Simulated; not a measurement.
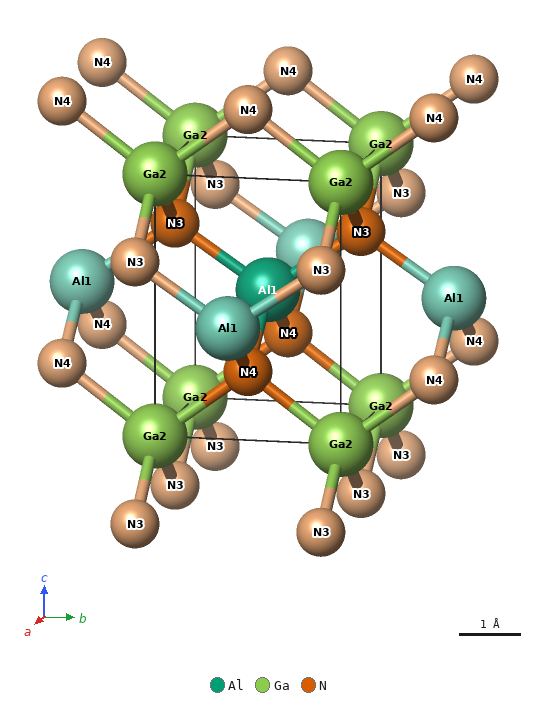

The input geometry of run A (ball-and-stick view of the cell of the calculation, seen slightly off an axis; neighbours outside the cell are drawn fainter; atoms are numbered from 1 in the order of the input). An atom can appear more than once, as a periodic image. Near neighbours in the periodic cell (some may lie outside the picture): Al has 4 N at 1.89 Å; Ga has 4 N at 1.95 Å; N has 2 Al at 1.89 Å and 2 Ga at 1.95 Å.

# Two runs on AlGaN2

System: AlGaN2 (P-4m2, 4 atoms in the cell).
Method of run A: DFT LDA, scalar-relativistic, plane waves, PAW, no spin polarisation.

The structure derives from a Materials Project entry. Text and figures count atoms from 1; the logs count them from 0 in places.

**The input, run A**
```yaml
crystal:
  lattice:
    - [3.1408770487, 0.0, 0.0]
    - [0.0, 3.1408770487, 0.0]
    - [0.0, 0.0, 4.42383794]
  atoms:
    - { symbol: Al, position: [0.5, 0.5, 0.5] }
    - { symbol: Ga, position: [0.0, 0.0, 0.0] }
    - { symbol: "N", position: [0.5, 0.0, 0.73826481] }
    - { symbol: "N", position: [0.0, 0.5, 0.26173519] }
basis:
  ecutwfc: 420
kpoints:
  mp_grid: { grid: [8, 8, 6] }
hamiltonian:
  xc: lda
scf:
  occupations: { method: gaussian, width: 0.05 }
output:
  forces: true
  stress: true
  eigenvalues: true
  write_density: true
  write_potential: true
  elf: true
  volumetric_format: npy
```

Launched with:
```bash
dft run input.yaml --threads 2 --pin off --max-ram 5120MiB --backend cpu --events-out ev --progress --plain --runs-dir out
```

Hardware: 2 threads of Arm Neoverse V2, 24 GiB of memory available, shared host.

**Output, shortened to warnings, some set-up lines, iterations and results (run A)**
```
Basis set: ecut = 420 eV, 855 PW (Γ)
Symmetry: 8 space group operations
k-points: 60 of 384 (time reversal used)
Initial density: superposition of atomic densities (neutral atoms: chi_scale 0, normalization atom), corrected by the library's trained network
[...]
SCF iter   1: F=—  HF=-4971.889857 eV  |F-HF|=—  |Δ(HF+E_count)|=         —  Δρ=1.14e-2  dr2=5.72e-2  ethr=1.77e-3  ⟨swp⟩=5.4  Hψ=5027  notcnv=0
SCF iter   2: F=—  HF=-4971.873768 eV  |F-HF|=—  |Δ(HF+E_count)|=   1.61e-2  Δρ=2.97e-3  dr2=2.51e-3  ethr=2.20e-4  ⟨swp⟩=2.7  Hψ=2077  notcnv=0
SCF iter   3: F=—  HF=-4971.872930 eV  |F-HF|=—  |Δ(HF+E_count)|=   8.38e-4  Δρ=1.12e-3  dr2=1.88e-4  ethr=9.66e-6  ⟨swp⟩=2.6  Hψ=1549  notcnv=0
SCF iter   4: F=—  HF=-4971.872875 eV  |F-HF|=—  |Δ(HF+E_count)|=   5.57e-5  Δρ=2.08e-4  dr2=1.88e-5  ethr=7.23e-7  ⟨swp⟩=2.6  Hψ=1732  notcnv=0
SCF iter   5: F=—  HF=-4971.872856 eV  |F-HF|=—  |Δ(HF+E_count)|=   1.82e-5  Δρ=3.34e-5  dr2=2.89e-7  ethr=7.22e-8  ⟨swp⟩=2.0  Hψ=1787  notcnv=0
SCF iter   6: F=-4971.872856 eV  HF=-4971.872856 eV  |F-HF|=1.05e-8  |Δ(HF+E_count)|=   3.29e-8  Δρ=4.74e-6  dr2=1.45e-8  ethr=3.85e-10  ⟨swp⟩=8.0  Hψ=6739  notcnv=0
SCF 1 converged in 6 iterations: F = -4971.872856 eV  dr2 = 1.45e-8
SCF converged after 6 iterations
Free energy (F): -4971.872856 eV
Harris-Foulkes:  -4971.872856 eV  (|F-HF|=1.05e-8)
Internal energy: -4971.872856 eV  (E = F + TS)
E sigma→0 (E₀):  -4971.872856 eV
Fermi energy:    9.509882 eV
--- Per-component energies (eV) ---
  E_band       = -7.597426
  E_kinetic    = 405.313554
  E_local      = -2469.821229  (includes V_loc(G=0)·N_el)
  E_nonlocal   = 535.030753
  E_hartree    = 1114.499848
  E_xc         = -228.216627
  E_vxc        = -241.515745  (∫ρ·V_xc dr)
  E_paw        = -2597.013822  (= ΣΔE_a)
  E_vpaw       = -465.607709  (= ΣTr[D̂ρ^β])
  E_aug_tail   = 0.000103  (compensation charges beyond the density's cutoff)
  E_ewald      = -1733.609721
  E_core_change = 1.944285  (= ΣΔE_core)
  E_smearing   = -0.000000  (= −TS)
  E_closure    = -0.000000  (closes the sum)
  Σ components = -4971.872856   (vs F -4971.872856, Δ=0.00e0)
--- Forces (eV/Å), atoms counted from 1 ---
  atom   1  Al    -0.00000000     0.00000000     0.00000000
  atom   2  Ga    -0.00000000     0.00000000     0.00000000
  atom   3  N      0.00000000     0.00000000     0.19665417
  atom   4  N      0.00000000     0.00000000    -0.19665417
  max |Σ_I F_I| component: 2.78e-17 eV/Å
--- Stress (GPa, compression-positive) ---
       -4.902773       0.000000      -0.000000
        0.000000      -4.902773       0.000000
       -0.000000       0.000000      -5.106888
  P = ⅓ Tr σ = -4.9708 GPa (-49.708 kbar)
```

The input of run B differs as follows (lines with − go, lines with + come):
```diff
+  max_iter: 80
-  write_density: true
-  write_potential: true
-  elf: true
-  volumetric_format: npy
+magnetization:
+  spin_polarized: true
+  initial_magnetization: 40
```

How does run B compare with run A?

The energy is the same within 0.01 meV per atom. With spin allowed, the absolute moment of the cell comes to 0.00 μB. The SCF takes 16 iterations against 6. On the same kind of shared host run B took about 5.5 times as long. The two runs start from different initial densities, which also moves the count.

**Output, shortened to warnings, some set-up lines, iterations and results (run B)**
```
WARN: the starting moments were not kept: the SCF closed with an absolute magnetisation of 8.2e-7 μB, where they sum to 40 μB in size (4 sites). That is at most 0.1 of that sum. Measured as dr2_m measures the in/out step, that magnetisation stands 1.1e-13 eV from none, at or under the dr2_threshold of 1.0e-7 eV: it is no larger than a step whose dr2_m would equal this threshold. The system may …
Basis set: ecut = 420 eV, 855 PW (Γ)
Symmetry: 8 space group operations
k-points: 60 of 384 (time reversal used)
Initial density: superposition of atomic densities (chi_scale 0.1, normalization cell, long waves kept (reshape's long-wave potential 0.05 eV rms))
[...]
SCF iter   1: F=—  HF=-4928.339997 eV  |F-HF|=—  |Δ(HF+E_count)|=         —  Δρ=7.82e-1 (↑7.36e-1 ↓7.82e-1)  dr2=2.00e0  dr2_m=2.30e2  M=1.468 μB ∫|m|=2.043 μB  β_m=0.30  …
SCF iter   2: F=—  HF=-4951.502483 eV  |F-HF|=—  |Δ(HF+E_count)|=    2.32e1  Δρ=5.68e-1 (↑5.25e-1 ↓5.68e-1)  dr2=2.58e0  dr2_m=1.19e2  M=0.099 μB ∫|m|=1.345 μB  β_m=0.30  …
SCF iter   3: F=—  HF=-4962.472000 eV  |F-HF|=—  |Δ(HF+E_count)|=    1.10e1  Δρ=4.05e-1 (↑3.66e-1 ↓4.05e-1)  dr2=2.29e0  dr2_m=5.91e1  M=0.000 μB ∫|m|=0.986 μB  β_m=0.30  …
SCF iter   4: F=—  HF=-4967.782684 eV  |F-HF|=—  |Δ(HF+E_count)|=    5.31e0  Δρ=2.92e-1 (↑2.92e-1 ↓2.56e-1)  dr2=2.48e0  dr2_m=2.95e1  M=0.001 μB ∫|m|=0.747 μB  β_m=0.30  …
SCF iter   5: F=—  HF=-4969.485950 eV  |F-HF|=—  |Δ(HF+E_count)|=    1.70e0  Δρ=1.92e-1 (↑1.92e-1 ↓1.91e-1)  dr2=1.05e-1  dr2_m=1.46e1  M=0.000 μB ∫|m|=0.590 μB  β_m=0.30  …
[... 7 lines ...]
SCF iter  13: F=—  HF=-4971.872870 eV  |F-HF|=—  |Δ(HF+E_count)|=   1.28e-4  Δρ=1.25e-4 (↑1.25e-4 ↓8.83e-5)  dr2=1.46e-5  dr2_m=2.53e-7  M=0.000 μB ∫|m|=0.000 μB  β_m=0.71  …
SCF iter  14: F=—  HF=-4971.872856 eV  |F-HF|=—  |Δ(HF+E_count)|=   1.36e-5  Δρ=1.48e-5 (↑1.48e-5 ↓1.24e-5)  dr2=8.47e-8  dr2_m=3.04e-8  M=0.000 μB ∫|m|=0.000 μB  β_m=0.74  …
SCF iter  15: F=—  HF=-4971.872856 eV  |F-HF|=—  |Δ(HF+E_count)|=   8.61e-8  Δρ=4.91e-6 (↑2.77e-6 ↓4.91e-6)  dr2=2.20e-8  dr2_m=1.29e-9  M=0.000 μB ∫|m|=0.000 μB  β_m=0.74  …
SCF iter  16: F=-4971.872856 eV  HF=-4971.872856 eV  |F-HF|=6.38e-10  |Δ(HF+E_count)|=   8.55e-9  Δρ=7.46e-7 (↑6.87e-7 ↓7.46e-7)  dr2=1.66e-9  dr2_m=5.02e-12  M=0.000 μB …
SCF 1 converged in 16 iterations: F = -4971.872856 eV  dr2 = 1.66e-9
WARN: the starting moments were not kept: the SCF closed with an absolute magnetisation of 8.2e-7 μB, where they sum to 40 μB in size (4 sites). That is at most 0.1 of that sum. Measured as dr2_m measures the in/out step, that magnetisation stands 1.1e-13 eV from none, at or under the dr2_threshold …
SCF converged after 16 iterations
Magnetization: 0.0000 μB (13.0000 up, 13.0000 down)
Absolute magnetization: 0.0000 μB (∫|ρ↑−ρ↓|, with the PAW one-centre terms)
Spin contamination: 0.0000 ħ² per cell (⟨S²⟩ above its minimum at these occupations)
Per-site moments (μB) at R_I (Å): [(-2.3904170532479683e-8, 0.7801909260922902), (5.7753239339815776e-8, 0.8048454832623776), (1.1676202671168416e-8, 0.7801909260922902), (1.1676202601498438e-8, 0.7801909260922902)]
Free energy (F): -4971.872856 eV
Harris-Foulkes:  -4971.872856 eV  (|F-HF|=6.38e-10)
Internal energy: -4971.872856 eV  (E = F + TS)
E sigma→0 (E₀):  -4971.872856 eV
Fermi energy:    9.509862 eV
--- Per-component energies (eV) ---
  E_band       = -7.598195
  E_kinetic    = 405.313869
  E_local      = -2469.823394  (includes V_loc(G=0)·N_el)
  E_nonlocal   = 535.030945
  E_hartree    = 1114.501648
  E_xc         = -228.216733
  E_vxc        = -241.515879  (∫ρ·V_xc dr)
  E_paw        = -2597.013858  (= ΣΔE_a)
[...]
```

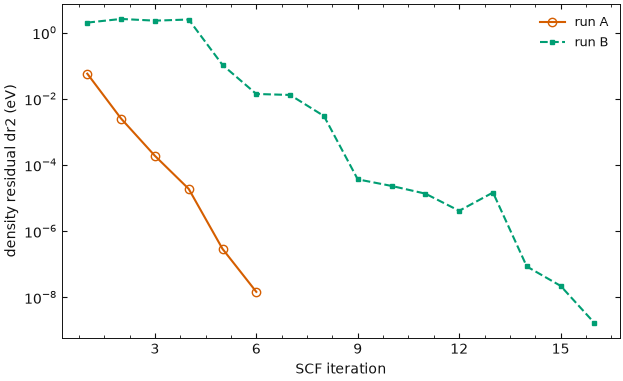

Convergence of the two runs: density residual dr2 against the SCF iteration. Run A takes 6 iterations in all, and run B takes 16.

**The two runs side by side**

| quantity | run A | run B |
| --- | --- | --- |
| outcome | converged | converged |
| free energy per atom (eV) | −1242.9682 | −1242.9682 |
| gap on the mesh (eV) | 2.86 | 2.86 |
| pressure (GPa) | −4.97 | −4.97 |
| largest force (eV/Å) | 0.197 | 0.197 |
| SCF iterations | 6 | 16 |
| irreducible k-points | 60 | 60 |
| plane waves at Γ | 855 | 855 |
| net moment of the cell (μB) | – | 0.00 |
| absolute moment of the cell (μB) | – | 0.00 |
| wall time (shared host) | 2.5 s | 14 s |

For run B: The input was spoiled on purpose: a spin that needn't suit the system (`magnetization`). It hardly changed the energy here: the run converged to that of the sound run within 1 meV per atom. Warnings: starting moments were lost or changed.
